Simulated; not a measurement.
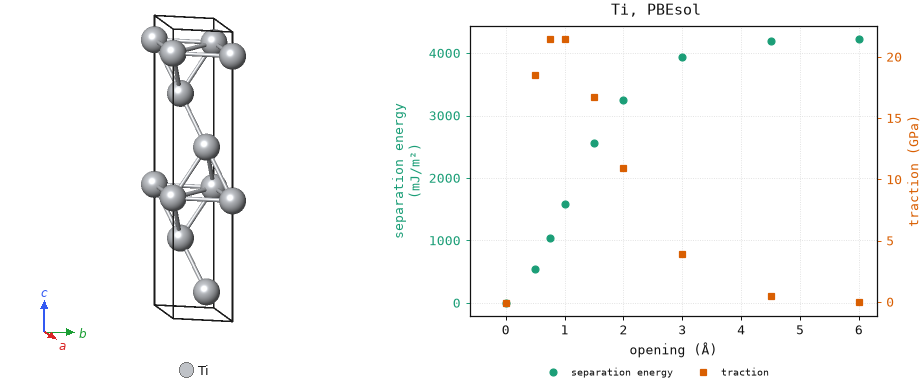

The plot gives the computed separation energy and traction against opening for Ti, space group Fm-3m (No. 225). The cell is drawn beside the plot.

Structure:
```
CELL_PARAMETERS angstrom
2.02792 -2.02792 0.00000
2.02792 0.00000 -2.02792
8.11168 8.11168 8.11168
ATOMIC_POSITIONS crystal
Ti 0.66667 0.66667 0.08332
Ti 0.00000 0.00000 0.91665
Ti 0.33333 0.33333 0.24998
Ti 0.66667 0.66667 0.58332
Ti 0.00000 0.00000 0.41665
Ti 0.33333 0.33333 0.74998
```

Calculation: rigid opening of a crystal across a plane by lengthening cell vector c along the normal, one cut a cell, unrelaxed, by plane-wave density functional theory with PAW datasets, free energies less that of the undisturbed cell; scalar-relativistic. Level: PBEsol, no spin polarisation.

wave cutoff 420 eV; k mesh 23×23×5; occupations Gaussian; smearing width 0.15 eV; k shift (0, 0, 0) (mesh steps); start relaxed; height of the cut 0 (fraction of cell vector c).

The points at opening −0.30 Å, −0.15 Å and 0.25 Å are left out of the plot. What values does the calculation give there?

| opening (Å) | separation energy (mJ/m²) | traction (GPa) |
| --- | --- | --- |
| −0.30 | 395.6 | −30.91 |
| −0.15 | 82.6 | −12.01 |
| 0.25 | 151.8 | 11.53 |

Time and hardware: 12 of the runs behind this (PBEsol single point; inputs of 6 atoms) took 26 to 55 s of wall time each (median 33 s), on 2 threads of Arm Neoverse V2. Launch command: `dft run input.yaml --threads 2 --pin off --max-ram 5120MiB --backend cpu --events-out ev --progress --plain --runs-dir out`. The hosts were shared, and the program was a development build.
